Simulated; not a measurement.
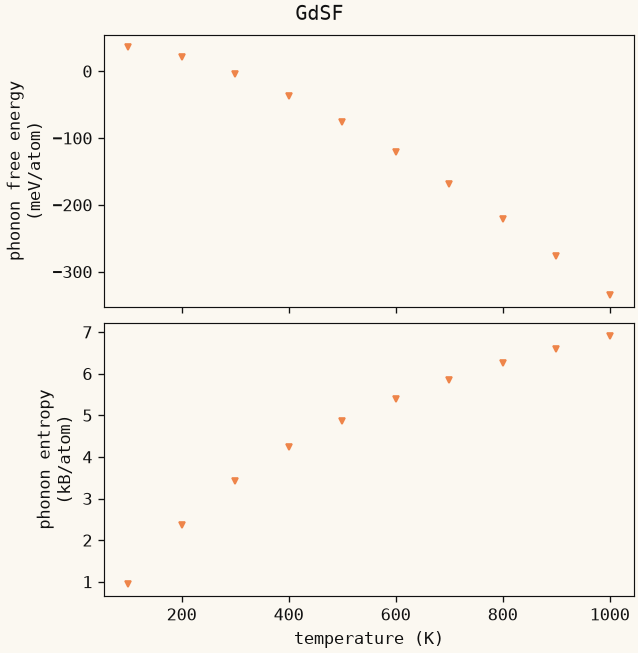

Phonon free energy and phonon entropy against temperature for GdSF, space group P4/nmm (No. 129).

The phonon free energy falls from 36 meV/atom at temperature 100 K to −335 meV/atom at 1000 K. The phonon entropy rises from 0.956 kB/atom at temperature 100 K to 6.912 kB/atom at 1000 K. The zero point phonon energy is 38.8 meV/atom.

Calculation: plane-wave density functional theory, PAW datasets, Gaussian smearing 0.05 eV: harmonic lattice thermodynamics at fixed volume from displacements in the supercell given; kB is Boltzmann's constant. Level: PBEsol, collinear spin. The state reached is ferromagnetic.

- PAW set: soft_2
- wave cutoff: 420 eV
- k mesh of unit cell: 6×6×4
- supercell: (2, 2, 1)

Cell as given: a = 3.791 Å, b = 3.791 Å, c = 6.810 Å, α = 90.00°, β = 90.00°, γ = 90.00°; 6 atoms.

Input file:
```
crystal:
  lattice:
    - [3.7906725069, 0.0, 0.0]
    - [0.0, 3.7906725069, 0.0]
    - [0.0, 0.0, 6.8096282794]
  atoms:
    - { symbol: Gd, position: [0.5, 0.0, 0.2290379972], spin: 7.53 }
    - { symbol: Gd, position: [0.0, 0.5, 0.7709620028], spin: 7.53 }
    - { symbol: S, position: [0.5, 0.0, 0.6439375121] }
    - { symbol: S, position: [0.0, 0.5, 0.3560624879] }
    - { symbol: F, position: [0.0, 0.0, 0.0] }
    - { symbol: F, position: [0.5, 0.5, 0.0] }
basis:
  ecutwfc: 420
  ecutrho_ratio: 4
kpoints:
  mp_grid: { grid: [6, 6, 4] }
hamiltonian:
  xc: pbesol
scf:
  occupations: { method: gaussian, width: 0.05 }
  lower_state_search: "off"
output: {}
magnetization:
  spin_polarized: true
phonons:
  method: fd
  supercell: [2, 2, 1]
  qpath:
    path:
      - [[0.0, 0.0, 0.0], [0.0, 0.5, 0.0], [0.5, 0.5, 0.0], [0.0, 0.0, 0.0], [0.0, 0.0, 0.5], [0.0, 0.5, 0.5], [0.5, 0.5, 0.5], [0.0, 0.0, 0.5]]
      - [[0.0, 0.5, 0.0], [0.0, 0.5, 0.5]]
      - [[0.5, 0.5, 0.0], [0.5, 0.5, 0.5]]
    npoints: 6
  temperatures: { t_min: 0, t_max: 1000, t_step: 100 }
checkpoint:
  read: start.run
  write: ck
  compress: false
  write_wavefunctions: false
  write_every: 100000
```

Command:
```bash
dft run input.yaml --threads 4 --pin off --max-ram 8192MiB --backend cpu --events-out ev --progress --plain --runs-dir out
```

The PBEsol phonon run behind this took 4.9 min of wall time on 4 threads of Arm Neoverse V2, with a peak memory of 3 GiB. The host was shared, so the time is rough. The program was a development build.
